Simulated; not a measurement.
System: FeI₂, space group P-3m1 (No. 164).

The given structure:
```yaml
crystal:
  lattice:
    - [3.90375, 0.00000, 0.00000]
    - [-1.95188, 3.38075, 0.00000]
    - [0.00000, 0.00000, 6.84291]
  atoms:
    - { symbol: Fe, position: [0.00000, 0.00000, 0.00000] }
    - { symbol: I, position: [0.33333, 0.66667, 0.23442] }
    - { symbol: I, position: [0.66667, 0.33333, 0.76558] }
```

One of the inputs:
```
crystal:
  lattice:
    - [3.9108001809, 0.0, 0.0]
    - [-1.9554000904, 3.3868523057, 0.0]
    - [0.0, 0.0, 6.7611520318]
  atoms:
    - { symbol: Fe, position: [0.0, 0.0, 0.0], spin: 3.73 }
    - { symbol: I, position: [0.3333333333, 0.6666666667, 0.2370088092], spin: 0.19 }
    - { symbol: I, position: [0.6666666667, 0.3333333333, 0.7629911908], spin: 0.19 }
basis:
  ecutwfc: 420
kpoints:
  mp_grid: { grid: [12, 12, 6] }
hamiltonian:
  xc: pbesol
scf:
  occupations: { method: gaussian, width: 0.1 }
output:
  forces: true
  stress: true
  eigenvalues: true
  populations: true
magnetization:
  spin_polarized: true
relax:
  adjacent_minimum: "off"
  f_tol: 0.005
  max_steps: 80
  cell: { stress_tol: 0.05 }
```

Command:
```bash
dft run input.yaml --threads 1 --pin off --max-ram 2560MiB --backend cpu --events-out ev --progress --plain --runs-dir out
```

Computed with an electronic-structure code: third-order Birch-Murnaghan fit to density functional energies at scaled volumes of the given relaxed cell, shape and atoms relaxed at each volume (as far as symmetry leaves them free); energies count from the fitted minimum; plane waves with PAW datasets, Γ-centred k mesh. Level: PBEsol, collinear spin. The state reached is ferromagnetic.

- wave cutoff: 420 eV
- k mesh: 12×12×6
- occupations: Gaussian
- smearing width: 0.1 eV

Predict the energy above the minimum, pressure and largest moment against volume. The volume takes the values 28.297, 29.200, 30.103, 31.006, 31.910 Å³/atom.

A third-order Birch–Murnaghan fit gives V0 = 30.11 Å³/atom, B0 = 10.6 GPa. The energy above the minimum is 5.3 meV/atom at volume 28.297 Å³/atom and 2.3 meV/atom at 31.910 Å³/atom; the lowest computed point is at volume 30.103 Å³/atom (0.0 meV/atom), and no other minimum shows among the points. The pressure falls from 1.09 GPa at volume 28.297 Å³/atom to −0.32 GPa at 31.910 Å³/atom, and changes sign near 30.16 Å³/atom. The largest moment rises from 3.37 μB at volume 28.297 Å³/atom to 3.39 μB at 31.910 Å³/atom.

```json
{"volume (Å³/atom)": "28.297", "energy above the minimum (meV/atom)": "5.3", "pressure (GPa)": "1.09", "largest moment (μB)": "3.37"}
{"volume (Å³/atom)": "29.200", "energy above the minimum (meV/atom)": "1.1", "pressure (GPa)": "0.45", "largest moment (μB)": "3.38"}
{"volume (Å³/atom)": "30.103", "energy above the minimum (meV/atom)": "0.0", "pressure (GPa)": "0.02", "largest moment (μB)": "3.39"}
{"volume (Å³/atom)": "31.006", "energy above the minimum (meV/atom)": "0.7", "pressure (GPa)": "-0.30", "largest moment (μB)": "3.39"}
{"volume (Å³/atom)": "31.910", "energy above the minimum (meV/atom)": "2.3", "pressure (GPa)": "-0.32", "largest moment (μB)": "3.39"}
```

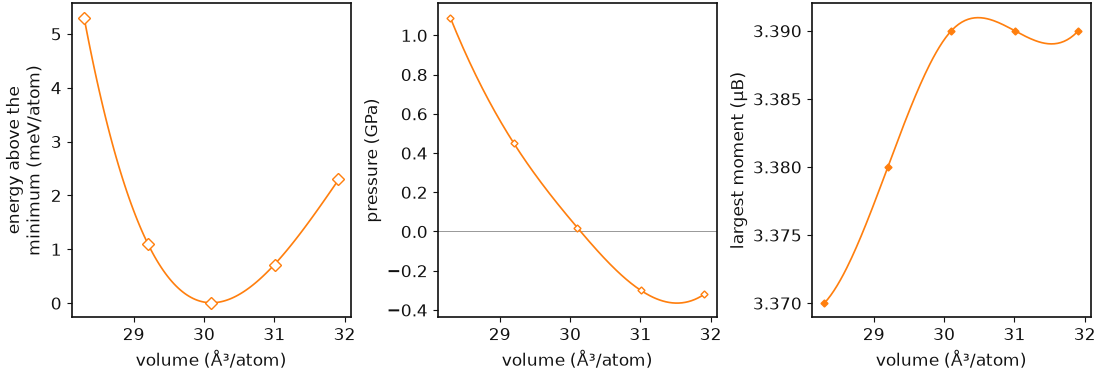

Caveats: another magnetic order may lie lower; pressure derivative unusual.

Wall times with 3 atoms in the input, where recorded: PBEsol fixed-volume relaxation (4 runs), 1.7 to 2.2 min each; PBEsol cell relaxation, 1.9 min. They ran on one thread of Intel Xeon Platinum 8559C (Emerald Rapids). This isn't a like-for-like benchmark. The hosts were shared with other jobs. The program was a development build.
